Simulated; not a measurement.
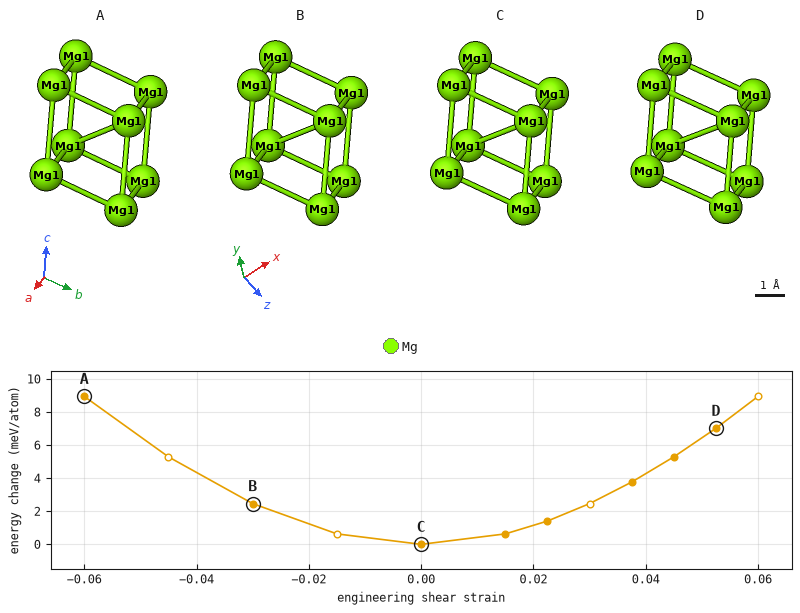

A scan of solid Mg (Im-3m): the cell is strained in shear in the xz plane, with the atoms kept at their fractional coordinates. x, y and z are the Cartesian axes of the input. The lettered frames are marked on the plot. Hollow markers are points alike by symmetry, not computed again. Style: ball-and-stick. Shown: the cell of the calculation, slightly off an axis.

The calculation used DFT PBE, scalar-relativistic, plane waves, PAW. (plane-wave cutoff 420 eV; k-point mesh 18 × 18 × 18; occupations gaussian; smearing width 0.15 eV; no spin polarisation). Energies (free energies at the smearing named) are counted from the cell as listed in its source, which wasn't relaxed.

Read off the main features of the energy profile.

Answer. Of the computed points the lowest is at the strain 0.00, 0.0 meV/atom. The end points stand at 8.9 meV/atom (−0.06) and 8.9 meV/atom (0.06). The unrelaxed reference is under a pressure of 1.1 GPa. The distortion takes the space group from Im-3m to Fmmm. At the strain −0.06 the cell of the drawing goes a 3.071 → 3.132 Å, b 3.071 → 3.009 Å, c 3.071 → 3.132 Å, β 109.5° → 111.1°.

Run times: 8 of the runs behind this (PBE single point) took 3.6 to 21 s of wall time each (median 16 s), on one thread (processor not recorded). Launch command: `dft run input.yaml --threads 1 --pin off --max-ram 1228MiB --backend cpu --events-out ev --progress --plain --runs-dir out`. The program was a development build.
